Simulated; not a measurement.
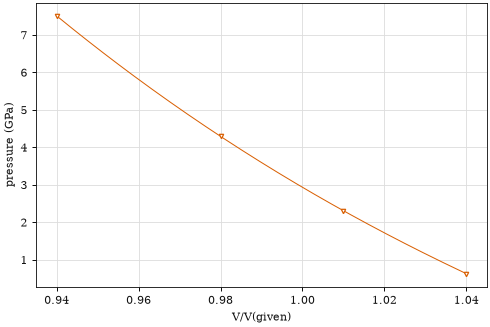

Plotted: pressure against V/V(given) for InSe, space group C2/m (No. 12).

Structure:
```xyz
4
Lattice="5.8679 -2.0550 0.0000 5.8679 2.0550 0.0000 -1.5994 0.0000 4.3237" Properties=species:S:1:pos:R:3 pbc="T T T"
In   10.3665    0.0000    0.0216
In   -0.2301    0.0000    4.3021
Se    6.7188    0.0000    2.7758
Se    3.4176    0.0000    1.5479
```

Method: periodic Kohn-Sham DFT of a crystal at fixed atoms, scaled to the stated factor times the given cell; pressure positive in compression. Level: PBE.

| setting | value |
| --- | --- |
| method | frozen-core PAW |
| relativity | scalar |
| k mesh | 7×7×6 |
| occupations | Fermi–Dirac |
| smearing width | 0.02 eV |
| wave cutoff | 420 eV |
| PAW set | soft_2 |

V(given) is 26.07 Å³/atom.

From this curve and the settings, what does the calculation give for the largest field gradient Vzz at the same points?

The largest field gradient Vzz rises from −19.585 1e21 V/m² at V/V(given) 0.94 to −17.753 1e21 V/m² at 1.04.

```json
{"V/V(given)": "0.94", "largest field gradient Vzz (1e21 V/m²)": "-19.585"}
{"V/V(given)": "0.98", "largest field gradient Vzz (1e21 V/m²)": "-18.825"}
{"V/V(given)": "1.01", "largest field gradient Vzz (1e21 V/m²)": "-18.280"}
{"V/V(given)": "1.04", "largest field gradient Vzz (1e21 V/m²)": "-17.753"}
```

Caveats: field gradient without spin-orbit coupling on heavy atoms; the volumes run don't bracket the minimum of the energy, so any equilibrium value is extrapolated; shape and atomic fractions are frozen while scaling, which makes layered, chain and framework solids too stiff.

Run times: 4 timed runs behind this (inputs of 4 atoms) needed 13 to 17 s of wall time each, on one thread of Intel Xeon Platinum 8488C (Sapphire Rapids). Launch command: `dft run input.yaml --threads 1 --pin off --max-ram 4096MiB --backend cpu --events-out ev --progress --plain --runs-dir out`. The hosts were shared with other jobs. The program was a development build.
